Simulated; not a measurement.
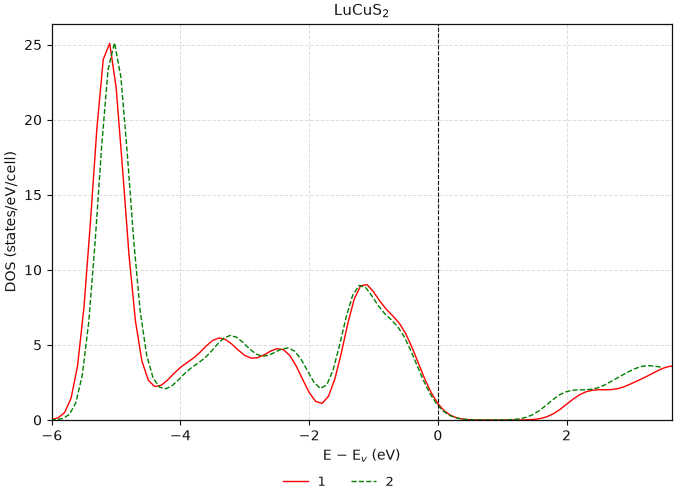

Total densities of states of LuCuS$_{2}$, space group P3m1 (No. 156), 4 atoms in the cell, relaxed with r2SCAN, then under +5.6 % hydrostatic strain (a = 4.054 Å, c = 6.409 Å (hexagonal axes)), by two methods on the same cell. The DOS curves are built from the levels of the k mesh with Gaussians 0.55 eV wide, which also blur the band edges; ripples of that width can come from the mesh. Each is counted from its own valence-band top.

### Which curve is which? The methods: r2SCAN, PBE.

1 is r2SCAN; 2 is PBE. r2SCAN gives a gap of 1.80 eV and PBE gives a gap of 1.32 eV.

Settings. r2SCAN: built-in PAW set, no spin polarisation, no spin-orbit coupling, 12×12×4 k mesh, 500 eV cutoff, fixed occupations. PBE: built-in PAW set, no spin polarisation, no spin-orbit coupling, 12×12×4 k mesh, 420 eV cutoff, Fermi-Dirac smearing of 0.02 eV.

Gaps are the smallest over all k points computed. The cell is at −9 GPa in r2SCAN and −8 GPa in PBE. Spin-orbit coupling is left out, which matters for Lu. LDA, GGA and most meta-GGA functionals understate gaps. Semilocal functionals put the filled 4f levels of Lu too high. The cell comes from a database of computed structures, and whether it is the stable form of this composition wasn't checked. r2SCAN: the PAW data sets were made with another functional.

Wall times with 4 atoms in the input: PBE single point, 8.7 s; r2SCAN single point, 19 s. They ran on 4 threads of Arm Neoverse V1. Launch command: `dft run input.yaml --threads 4 --pin off --max-ram 4608MiB --backend cpu --events-out ev --progress --plain --runs-dir out`. This isn't a like-for-like benchmark. The hosts were shared, so the times are rough. The program was a development build.
